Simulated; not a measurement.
Geometry relaxation of LiHS (part 2 of 2)

Continued. System: LiHS (Ama2, 6 atoms in the cell). Method: DFT r2SCAN, scalar-relativistic, plane waves, PAW, no spin polarisation; cutoff 500 eV, 4×6×6 k-mesh, Gaussian smearing of 0.02 eV. The structure derives from an entry of the Crystallography Open Database. It belongs to a series of runs on one base structure; here: volume × 1.06, shape and atoms relaxed.

Geometry of the input (Å; fractional positions):
```
6.2288  0.0000  0.0000
0.0000  2.8482  2.8161
0.0000  -2.8482  2.8161
Li 0.5000  0.4996  0.4996
Li 0.0000  0.4996  0.4996
H  0.2500  0.1335  0.9914
H  0.7500  0.9914  0.1335
S  0.7500  0.9975  0.4723
S  0.2500  0.4723  0.9975
```

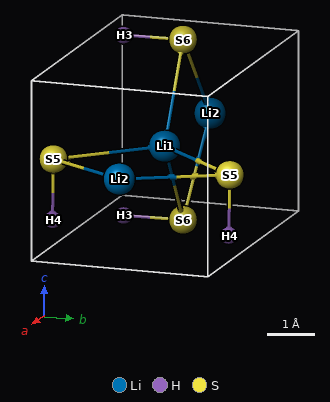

Figure 1. The geometry at step 2 of the log (ball-and-stick view of the cell of the calculation, seen slightly off an axis; atoms are numbered from 1 in the order of the input).

The program's output, continued:
```
SCF iter   1: F=—  HF=-2258.989576 eV  |F-HF|=—  |Δ(HF+E_count)|=         —  Δρ=7.60e-4  dr2=3.45e-4  dr2_τ=4.75e-4  ethr=1.71e-6  ⟨swp⟩=2.6  Hψ=4019  notcnv=0
preconditioner: auto → none  [insulator: Δε(μ)=3.971 eV  Ē_g=11.767 eV  σ=0.020 eV  W_gap=1.00  n_scr=16 (ndim 8)  ℏωp=14.9 eV  f_vac=0.019  D(μ)=0.00/eV (n_scr^D=0)  ε∞_Penn≈2.6]
SCF iter   2: F=—  HF=-2258.989785 eV  |F-HF|=—  |Δ(HF+E_count)|=   2.09e-4  Δρ=3.18e-4  dr2=3.70e-5  dr2_τ=3.31e-6  ethr=1.71e-6  ⟨swp⟩=2.0  Hψ=1127  notcnv=0
SCF iter   3: F=—  HF=-2258.989796 eV  |F-HF|=—  |Δ(HF+E_count)|=   1.10e-5  Δρ=8.79e-5  dr2=2.59e-6  dr2_τ=2.88e-7  ethr=1.85e-7  ⟨swp⟩=2.1  Hψ=868  notcnv=0
SCF iter   4: F=-2258.989798 eV  HF=-2258.989798 eV  |F-HF|=2.63e-8  |Δ(HF+E_count)|=   1.64e-6  Δρ=1.07e-5  dr2=6.16e-8  dr2_τ=4.50e-9  ethr=2.67e-9  ⟨swp⟩=10.7  Hψ=4555  notcnv=0
SCF 3 converged in 4 iterations: F = -2258.989798 eV  dr2 = 6.16e-8
relax step   3: F+E_penalty+E_count = -2258.98979763 eV  Δ(F+E_penalty+E_count) = -6.861e-4 eV  max|allowed force component| = 1.103e-2 eV/Å  Δτ_max = 0.0076 Å  P = -1.161 GPa  Ω = 99.921 Å³  energy of the carried Pulay correction = +1.353e-17 eV  fix = [volume]  reactions: volume -1.161 GPa  (4 SCF iters, dr2 threshold 5.35e-7 eV, accepted)
iter 1 solved again at ethr=1.00e-7 eV; its pass at ethr=3.10e-3 eV (dr2=2.00e-5 eV) is discarded
SCF iter   1: F=—  HF=-2258.989811 eV  |F-HF|=—  |Δ(HF+E_count)|=         —  Δρ=2.01e-4  dr2=1.90e-5  dr2_τ=2.12e-5  ethr=1.00e-7  ⟨swp⟩=3.0  Hψ=3922  notcnv=0
preconditioner: auto → none  [insulator: Δε(μ)=3.974 eV  Ē_g=11.764 eV  σ=0.020 eV  W_gap=1.00  n_scr=16 (ndim 8)  ℏωp=14.9 eV  f_vac=0.019  D(μ)=0.00/eV (n_scr^D=0)  ε∞_Penn≈2.6]
SCF iter   2: F=—  HF=-2258.989818 eV  |F-HF|=—  |Δ(HF+E_count)|=   6.84e-6  Δρ=9.79e-5  dr2=4.16e-6  dr2_τ=2.55e-7  ethr=9.52e-8  ⟨swp⟩=2.1  Hψ=873  notcnv=0
SCF iter   3: F=—  HF=-2258.989819 eV  |F-HF|=—  |Δ(HF+E_count)|=   7.20e-7  Δρ=1.65e-5  dr2=2.14e-7  dr2_τ=2.08e-8  ethr=2.08e-8  ⟨swp⟩=2.1  Hψ=717  notcnv=0
SCF iter   4: F=-2258.989819 eV  HF=-2258.989819 eV  |F-HF|=3.86e-9  |Δ(HF+E_count)|=   1.50e-8  Δρ=2.48e-6  dr2=3.11e-9  dr2_τ=3.18e-10  ethr=3.80e-11  ⟨swp⟩=6.9  Hψ=3565  notcnv=0
SCF 4 converged in 4 iterations: F = -2258.989819 eV  dr2 = 3.11e-9
relax step   4: F+E_penalty+E_count = -2258.98981889 eV  Δ(F+E_penalty+E_count) = -2.126e-5 eV  max|allowed force component| = 2.134e-3 eV/Å  Δτ_max = 0.0025 Å  P = -1.169 GPa  Ω = 99.921 Å³  energy of the carried Pulay correction = +9.019e-18 eV  fix = [volume]  reactions: volume -1.169 GPa  (4 SCF iters, dr2 threshold 7.60e-9 eV, accepted)
Initial wavefunctions: pseudopotential atomic-orbital guess (no wavefunctions were taken with the density)
iter 1 solved again at ethr=3.69e-7 eV; its pass at ethr=3.10e-3 eV (dr2=7.38e-5 eV) is discarded
SCF iter   1: F=—  HF=-2258.989813 eV  |F-HF|=—  |Δ(HF+E_count)|=         —  Δρ=2.87e-5  dr2=1.94e-8  dr2_τ=2.66e-9  ethr=3.69e-7  ⟨swp⟩=3.1  Hψ=5402  notcnv=0
eigensolver tolerance schedule: the retry pair's looser diagonalisation over-reported the residual by 3808.83 of it (diagonalisation noise at 0.83 of the residual, at the tolerance the schedule requests for it); recorded, not acted on — ethr = c·dr2/N_el stays at c = 1.0e-1
preconditioner: auto → none  [insulator: Δε(μ)=3.973 eV  Ē_g=11.764 eV  σ=0.020 eV  W_gap=1.00  n_scr=16 (ndim 8)  ℏωp=14.9 eV  f_vac=0.019  D(μ)=0.00/eV (n_scr^D=0)  ε∞_Penn≈2.6]
SCF iter   2: F=—  HF=-2258.989820 eV  |F-HF|=—  |Δ(HF+E_count)|=   7.09e-6  Δρ=1.44e-5  dr2=5.12e-9  dr2_τ=7.19e-8  ethr=9.69e-11  ⟨swp⟩=3.0  Hψ=1239  notcnv=0
SCF iter   3: F=—  HF=-2258.989819 eV  |F-HF|=—  |Δ(HF+E_count)|=   8.50e-7  Δρ=2.89e-6  dr2=2.86e-10  dr2_τ=2.90e-9  ethr=2.56e-11  ⟨swp⟩=2.0  Hψ=936  notcnv=0
SCF iter   4: F=-2258.989819 eV  HF=-2258.989819 eV  |F-HF|=2.18e-11  |Δ(HF+E_count)|=   3.82e-8  Δρ=2.29e-7  dr2=4.19e-11  dr2_τ=6.03e-12  ethr=1.20e-12  ⟨swp⟩=6.8  Hψ=2697  notcnv=0
SCF 5 converged in 4 iterations: F = -2258.989819 eV  dr2 = 4.19e-11
relax step   5: F+E_penalty+E_count = -2258.98981884 eV  Δ(F+E_penalty+E_count) = +5.037e-8 eV  max|allowed force component| = 2.142e-3 eV/Å  Δτ_max = 0.0000 Å  P = -1.168 GPa  Ω = 99.921 Å³  fix = [volume]  reactions: volume -1.168 GPa  stress off target by 2.03e-2 GPa on what of the cell is left free  SCF on the basis re-selected at this cell (its energy is not comparable with the rows above)  (4 SCF iters)
basis re-selected at this cell: Δ(F+E_penalty+E_count) = +5.037e-8 eV, ΔP = +0.000 GPa vs the last step (what re-selecting the basis moved, of the pressure what is left beyond the Pulay correction that the steps carried, after the strain that the cell walked since its last selection, with what the two solves' SCF thresholds leave and, on support functions, any second-order correction that the steps lacked; it is no measure of the basis error at this ecutwfc). This SCF's stress stands 2.03e-2 GPa from its target on what of the cell is left free (relax.cell.stress_tol is 1.00e-1 GPa) and its largest allowed force component is 2.14e-3 eV/Å (relax.f_tol is 1.00e-2 eV/Å): within both
SCF converged after 4 iterations
Free energy (F): -2258.989819 eV
Harris-Foulkes:  -2258.989819 eV  (|F-HF|=2.18e-11)
Internal energy: -2258.989819 eV  (E = F + TS)
E sigma→0 (E₀):  -2258.989819 eV
Fermi energy:    2.326343 eV
--- Per-component energies (eV) ---
  E_band       = -250.131185
  E_kinetic    = 283.665650
  E_local      = -650.208144  (includes V_loc(G=0)·N_el)
  E_nonlocal   = -6.889451
  E_hartree    = 199.687058
  E_xc         = -222.628601
  E_vxc        = -245.257935  (∫ρ·V_xc dr)
  E_paw        = -1263.840556  (= ΣΔE_a)
  E_vpaw       = -43.560542  (= ΣTr[D̂ρ^β])
  E_aug_tail   = -0.001048  (compensation charges beyond the density's cutoff)
  E_vtau       = 12.746145  (kinetic-family band-sum trace: ∫τ·v_τ [+ j·A + Jᵃ·Aᵃ] dr)
  E_ewald      = -598.555193
  E_core_change = -0.219534  (= ΣΔE_core)
  E_smearing   = -0.000000  (= −TS)
  E_closure    = 0.000000  (closes the sum)
  Σ components = -2258.989819   (vs F -2258.989819, Δ=0.00e0)
--- Forces (eV/Å), atoms counted from 1 ---
  atom   1  Li    -0.00000000     0.00000000     0.00086659
  atom   2  Li     0.00000000     0.00000000     0.00086659
  atom   3  H     -0.00000000    -0.00173496    -0.00172530
  atom   4  H      0.00000000     0.00173496    -0.00172530
  atom   5  S     -0.00000000    -0.00214201     0.00086728
  atom   6  S      0.00000000     0.00214201     0.00086728
  max |Σ_I F_I| component: 1.71e-5 eV/Å
--- Stress (GPa, compression-positive) ---
       -1.170964      -0.000000      -0.000000
       -0.000000      -1.186174      -0.000000
       -0.000000      -0.000000      -1.148104
  P = ⅓ Tr σ = -1.1684 GPa (-11.684 kbar)
--- Band table (eV; the first three rows and the last of 39) ---
  k-point 0: bands = ["-45.2736", "-45.2684", "-12.2916", "-11.9134", "-2.9900", "-2.9856", "-1.6489", "-0.2662", "-0.2584", "0.3398", "4.3129", "4.6645", "6.0008", "6.1278", "8.9200", "8.9241"]
  k-point 1: bands = ["-45.2735", "-45.2683", "-12.2209", "-11.8774", "-3.4821", "-2.9530", "-1.5284", "-0.7461", "-0.2197", "0.2143", "4.6584", "5.2935", "6.3739", "6.8098", "8.6807", "9.1403"]
  k-point 2: bands = ["-45.2733", "-45.2682", "-12.0684", "-11.8049", "-4.3040", "-2.8774", "-1.5212", "-1.1991", "-0.1367", "-0.1306", "5.0553", "6.2469", "7.5640", "8.0496", "8.4596", "9.6356"]
  k-point 38: bands = ["-45.2705", "-45.2705", "-11.6558", "-11.6558", "-4.4561", "-4.4561", "-1.5083", "-1.5083", "-0.6172", "-0.6172", "6.4150", "6.4150", "8.4459", "8.4459", "9.0608", "9.0608"]
--- Relaxed structure (4 steps of the walk, 4 accepted, 1 SCFs on fresh bases) ---
  F+E_penalty+E_count = -2258.98981884 eV   max|allowed force component| = 2.142e-3 eV/Å   (the final SCF, on the basis selected at the relaxed cell)
  cell:  # Å, volume = 99.9213 Å³
    - [6.229533447507947, 0.0, 0.0]
    - [0.0, 2.8419267818135237, 2.8220178730532672]
    - [0.0, -2.8419267818135237, 2.8220178730532672]
  atoms:
    - { symbol: Li, position: [0.5, 0.49828514894756387, 0.49828514894756387] }
    - { symbol: Li, position: [8.24523664221664e-35, 0.49828514894756387, 0.49828514894756387] }
    - { symbol: H, position: [0.25, 0.1364178503181731, 0.9926981712590682] }
    - { symbol: H, position: [0.75, 0.9926981712590682, 0.1364178503181731] }
    - { symbol: S, position: [0.75, 0.9961890777032951, 0.4721246027243362] }
    - { symbol: S, position: [0.25, 0.4721246027243362, 0.9961890777032951] }
```

Trajectory as extended XYZ (Å, eV, eV/Å), 5 frames, from step=1 to step=5:
```
6
Lattice="6.2288 0.0000 0.0000 0.0000 2.8482 2.8161 0.0000 -2.8482 2.8161" Properties=species:S:1:pos:R:3:forces:R:3 step=1 energy=-2258.98576 pressure_GPa=-1.62
Li    3.1144    0.0000    2.8141    0.0000   0.0000  -0.0053
Li    0.0000    0.0000    2.8141    0.0000   0.0000  -0.0053
H     1.5572   -2.4437    3.1679    0.0000   0.2162   0.2227
H     4.6716    2.4437    3.1679    0.0000  -0.2162   0.2227
S     4.6716    1.4959    4.1393    0.0000   0.2060  -0.2174
S     1.5572   -1.4959    4.1393    0.0000  -0.2060  -0.2174
6
Lattice="6.2298 0.0000 0.0000 0.0000 2.8458 2.8180 0.0000 -2.8458 2.8180" Properties=species:S:1:pos:R:3:forces:R:3 step=2 energy=-2258.98911 pressure_GPa=-1.34
Li    3.1149    0.0000    2.8082    0.0000   0.0000   0.0040
Li    0.0000    0.0000    2.8082    0.0000   0.0000   0.0040
H     1.5574   -2.4307    3.1779    0.0000   0.0848   0.0876
H     4.6723    2.4307    3.1779    0.0000  -0.0848   0.0876
S     4.6723    1.4864    4.1420    0.0000   0.0925  -0.0914
S     1.5574   -1.4864    4.1420    0.0000  -0.0925  -0.0914
6
Lattice="6.2294 0.0000 0.0000 0.0000 2.8429 2.8211 0.0000 -2.8429 2.8211" Properties=species:S:1:pos:R:3:forces:R:3 step=3 energy=-2258.98980 pressure_GPa=-1.16
Li    3.1147    0.0000    2.8130    0.0000   0.0000   0.0001
Li    0.0000    0.0000    2.8130    0.0000   0.0000   0.0001
H     1.5574   -2.4329    3.1832    0.0000  -0.0074  -0.0056
H     4.6721    2.4329    3.1832    0.0000   0.0074  -0.0056
S     4.6721    1.4915    4.1427    0.0000  -0.0110   0.0054
S     1.5574   -1.4915    4.1427    0.0000   0.0110   0.0054
6
Lattice="6.2295 0.0000 0.0000 0.0000 2.8419 2.8220 0.0000 -2.8419 2.8220" Properties=species:S:1:pos:R:3:forces:R:3 step=4 energy=-2258.98982 pressure_GPa=-1.17
Li    3.1148    0.0000    2.8123    0.0000   0.0000   0.0009
Li    0.0000    0.0000    2.8123    0.0000   0.0000   0.0009
H     1.5574   -2.4335    3.1864    0.0000  -0.0017  -0.0018
H     4.6722    2.4335    3.1864    0.0000   0.0017  -0.0018
S     4.6722    1.4894    4.1436    0.0000  -0.0021   0.0009
S     1.5574   -1.4894    4.1436    0.0000   0.0021   0.0009
6
Lattice="6.2295 0.0000 0.0000 0.0000 2.8419 2.8220 0.0000 -2.8419 2.8220" Properties=species:S:1:pos:R:3:forces:R:3 step=5 energy=-2258.98982 pressure_GPa=-1.17
Li    3.1148    0.0000    2.8123    0.0000   0.0000   0.0009
Li    0.0000    0.0000    2.8123    0.0000   0.0000   0.0009
H     1.5574   -2.4335    3.1864    0.0000  -0.0017  -0.0017
H     4.6722    2.4335    3.1864    0.0000   0.0017  -0.0017
S     4.6722    1.4894    4.1436    0.0000  -0.0021   0.0009
S     1.5574   -1.4894    4.1436    0.0000   0.0021   0.0009
```

Results in brief:

```csv
quantity,value
outcome,converged
space group (tolerance 0.01 Å),Ama2 (40)
electrons treated,20
free energy,−2258.9898 eV
Fermi energy,2.326 eV
gap on the k-point mesh,3.97 eV
pressure,−1.17 GPa
final volume,99.92 Å³
largest force (length of the vector) at the end,0.002 eV/Å
final cell,"a = 6.230 Å, b = 4.005 Å, c = 4.005 Å, α = 90.40°, β = 90.00°, γ = 90.00°"
hardware,"1 thread of Arm Neoverse V1, 24 GiB of memory available, shared host"
wall time,83 s
peak memory,0.51 GiB
```
